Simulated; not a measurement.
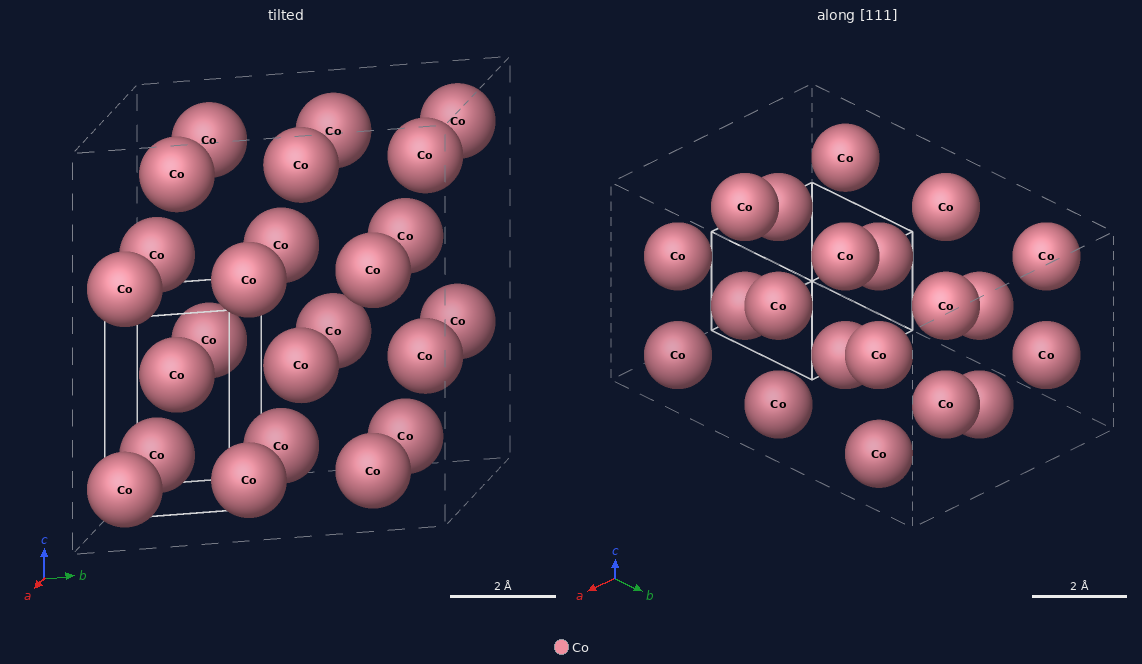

Shown here is a spheres-only view of the crystal, taken slightly off an axis and along [111]. Solid lines give the conventional unit cell, repeated here 2×3×2 times.

Give a description of the structure.

The element is cobalt. Space group: P6_3/mmc (No. 194). Lattice: primitive hexagonal. The arrangement is known as hexagonal close-packed (Mg type). The cell holds two atoms. Around each Co lie twelve Co in an anticuboctahedral arrangement at about 2.5 Å.

Source of the structure: a structure listed in the Materials Project. It was relaxed with the program, DFT PBE, scalar-relativistic, plane waves, PAW under a constraint or pressure on the cell, so some stress remains.

At this level of theory the cell isn't at rest (compressed, at 5 GPa), so its distances can differ from those at equilibrium, the more so the softer the solid.

The run behind this (2 atoms in its input) took 50 s (wall time) on one thread of Arm Neoverse V1, with a peak memory of 0.45 GiB. The host was shared, so the time is rough. The program was a development build.
